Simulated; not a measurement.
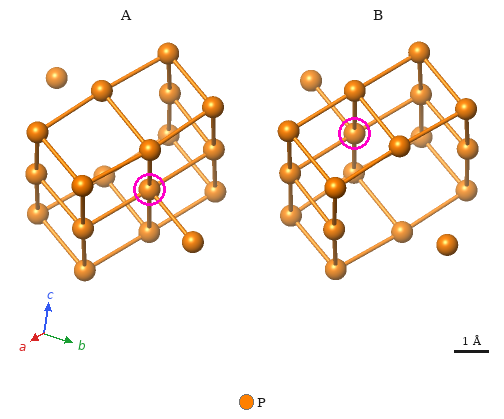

The two relaxed end points of a path for a defect cell of composition P with a P vacancy (19 atoms in the cell). Style: ball-and-stick. Shown: the atoms within 4.2 Å of the middle of the path, slightly off an axis. The moving atom is ringed, with any periodic copies. Bonds to atoms that aren't drawn are left out.

Theory: DFT PBE+D3(BJ), scalar-relativistic, plane waves, PAW.

Input
```yaml
crystal:
  lattice:
    - [4.814520531, -2.4072602655, 4.8147372112]
    - [-2.4072602655, -4.814520531, -4.8147372112]
    - [2.4072602655, 4.814520531, -4.8147372112]
  atoms:
    - { symbol: P, position: [0.2061223929, 0.8042934384, 0.4022080456] }
    - { symbol: P, position: [0.1928417169, 0.5451125179, 0.1477291989] }
    - { symbol: P, position: [-0.002616681, 0.7522708011, 0.7451125179] }
    - { symbol: P, position: [0.0020853929, 0.4977919544, 0.5039143473] }
    - { symbol: P, position: [0.0043998069, 0.2609726351, 0.2434271718] }
    - { symbol: P, position: [0.0020853929, -0.0018289545, 0.0042934384] }
    - { symbol: P, position: [0.802616681, 0.9477291989, 0.3548874821] }
    - { symbol: P, position: [0.7979146071, 0.7018289545, 0.0957065616] }
    - { symbol: P, position: [0.5938776071, 0.8957065616, 0.6977919544] }
    - { symbol: P, position: [0.6175454633, 0.6565728282, 0.4609726351] }
    - { symbol: P, position: [0.5938776071, 0.3960856527, 0.1981710455] }
    - { symbol: P, position: [0.4, 0.5943893674, 0.7943893674] }
    - { symbol: P, position: [0.4, 0.35, 0.55] }
    - { symbol: P, position: [0.4, 0.1056106326, 0.3056106326] }
    - { symbol: P, position: [0.2061223929, 0.3039143473, 0.9018289545] }
    - { symbol: P, position: [0.1824545367, 0.0434271718, 0.6390273649] }
    - { symbol: P, position: [0.7956001931, 0.4390273649, 0.8565728282] }
    - { symbol: P, position: [0.7979146071, 0.2022080456, 0.5960856527] }
    - { symbol: P, position: [0.6071582831, 0.1548874821, 0.9522708011] }
basis:
  ecutwfc: 420
kpoints:
  mp_grid: { grid: [4, 4, 4] }
hamiltonian:
  xc: pbe
  dispersion: d3bj
scf:
  occupations: { method: gaussian, width: 0.1 }
output:
  forces: true
neb:
  images: 5
  f_tol: 0.05
  max_iterations: 60
  order_check: false
  final_atoms:
    - { symbol: P, position: [0.2020853986, 0.7977919653, 0.4039143561] }
    - { symbol: P, position: [0.2043998155, 0.5609726416, 0.1434271739] }
    - { symbol: P, position: [-0.0043998155, 0.7390273584, 0.7565728261] }
    - { symbol: P, position: [-0.0020853986, 0.5022080347, 0.4960856439] }
    - { symbol: P, position: [0.0026166695, 0.2477291981, 0.2548874714] }
    - { symbol: P, position: [-0.0020853986, 0.0018289576, -0.0042934332] }
    - { symbol: P, position: [0.8175454676, 0.9565728261, 0.3609726416] }
    - { symbol: P, position: [0.7938776092, 0.6960856439, 0.0981710424] }
    - { symbol: P, position: [0.6, 0.894389373, 0.694389373] }
    - { symbol: P, position: [0.6, 0.65, 0.45] }
    - { symbol: P, position: [0.6, 0.405610627, 0.205610627] }
    - { symbol: P, position: [0.4061223908, 0.6039143561, 0.8018289576] }
    - { symbol: P, position: [0.3824545324, 0.3434271739, 0.5390273584] }
    - { symbol: P, position: [0.4061223908, 0.1042934332, 0.3022080347] }
    - { symbol: P, position: [0.2020853986, 0.2981710424, 0.9042934332] }
    - { symbol: P, position: [0.1973833305, 0.0522708019, 0.6451125286] }
    - { symbol: P, position: [0.8071582733, 0.4548874714, 0.8522708019] }
    - { symbol: P, position: [0.7938776092, 0.1957065668, 0.5977919653] }
    - { symbol: P, position: [0.3928417267, -0.1548874714, 1.0477291981] }
```

Command:
```bash
dft run input.yaml --threads 4 --pin off --max-ram 9216MiB --backend cpu --events-out ev --progress --plain --runs-dir out
```

Q: Predict the minimum-energy path and its barrier.

A: The two ends have the same energy, and the highest point, image 3, lies 0.67 eV above the start. It is a vacancy jump: a nearby atom moves into the empty site and leaves its own site empty. A P atom travels furthest, 2.47 Å from end to end, along [−2 −3 1], on a straight line. At the highest image its nearest neighbour (P) is 2.67 Å away, against 2.28 Å at the start, and the surrounding atoms stand up to 0.13 Å off the mean of their end positions. Breaking: 5 P–P (2.28–2.53 → 3.45–4.87 Å). Forming: 5 P–P (3.45–4.87 → 2.28–2.53 Å). The band converged in 6 iterations, with a climbing image at the top.

Energies of the converged images:

```json
{"image": "0", "path (Å)": "0.00", "E (eV)": "0.000"}
{"image": "1", "path (Å)": "0.43", "E (eV)": "0.251"}
{"image": "2", "path (Å)": "0.86", "E (eV)": "0.476"}
{"image": "3", "path (Å)": "1.29", "E (eV)": "0.675"}
{"image": "4", "path (Å)": "1.72", "E (eV)": "0.476"}
{"image": "5", "path (Å)": "2.15", "E (eV)": "0.251"}
{"image": "6", "path (Å)": "2.58", "E (eV)": "0.000"}
```

The geometry at the top of the path:

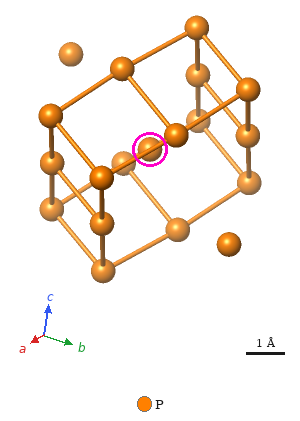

Limits of the set-up: the periodic images lie only 7.2 Å apart, so the values are limited by the cell's size.

The run took 9 min on 4 threads of Arm Neoverse V2 (shared host), peak memory 2.9 GiB.
